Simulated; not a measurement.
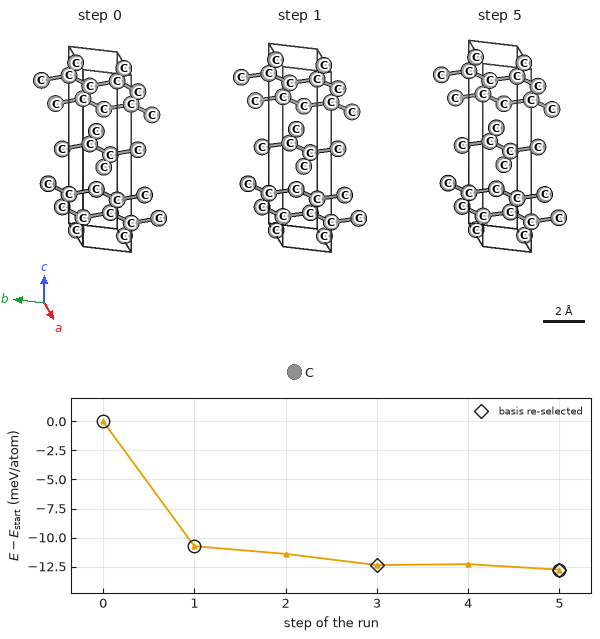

Frames of a relaxation of crystalline C (set up in R-3m) (coarse preliminary run), marked on the history of the run. The picture is a ball-and-stick view of the conventional cell (3 times the calculation's cell), seen from a free direction. Lengths and directions refer to the drawn axes.

Theory: DFT PBEsol, scalar-relativistic, plane waves, PAW.

The input:
```yaml
crystal:
  lattice:
    - [1.2280263465, 0.7090013417, 3.3470108394]
    - [-1.2280263465, 0.7090013417, 3.3470108394]
    - [0.0, -1.4180026834, 3.3470108394]
  atoms:
    - { symbol: C, position: [0.164, 0.164, 0.164] }
    - { symbol: C, position: [0.836, 0.836, 0.836] }
basis:
  ecutwfc: 420
kpoints:
  mp_grid: { grid: [12, 12, 12] }
hamiltonian:
  xc: pbesol
scf:
  occupations: { method: gaussian, width: 0.1 }
output:
  forces: true
  stress: true
  eigenvalues: true
relax:
  adjacent_minimum: "off"
  f_tol: 0.05
  max_steps: 80
  cell: { stress_tol: 0.5 }
```

Command:
```bash
dft run input.yaml --threads 1 --pin off --max-ram 3072MiB --backend cpu --events-out ev --progress --plain --runs-dir out
```

Q: Describe the path.

A: The energy falls by 12.8 meV per atom in 3 accepted moves (5 points after the start). The largest force component goes from 0.86 to 0.011 eV/Å. Pressure: 1.13 GPa at the start and 0.22 GPa at the end. The SCF was repeated twice at an unchanged geometry on a basis and grid sized afresh for the cell, which shifted the energy by 1.0 meV per atom at most. The largest moves relative to the cell, 0.027 Å, are those of C1 and C2. C1 goes along +c. Cell: a = b 2.456 → 2.459 Å (+0.1 %), c 10.041 → 10.384 Å (+3.4 %). Volume +3.6 %. The space group stays R-3m (No. 166). The run took 15 s on 1 thread of Intel(R) Xeon(R) Processor @ 2.70GHz, with other jobs on the host, peak memory 0.34 GiB. Energy changes below include the shifts from bases selected anew. From step 0 to 1: C atoms move most (0.03 Å), volume +2.1 %, energy −10.7 meV per atom. From step 1 to 5: volume +1.5 %, energy −2.0 meV per atom.

```csv
step,"E − E(0), meV/atom","largest force component, eV/Å","pressure, GPa","volume, Å³/atom",note
0,0.00,0.8611,1.13,8.742,
1,-10.74,0.1974,-0.66,8.926,
2,-11.41,0.0041,-0.04,8.954,
3,-12.37,0.0044,0.11,8.954,"same geometry, new basis"
4,-12.29,0.0114,0.18,9.060,
5,-12.76,0.0115,0.22,9.060,"same geometry, new basis"
```

Limits of the set-up: without a dispersion correction the spacing of layers or molecules that only dispersion holds together is unreliable.
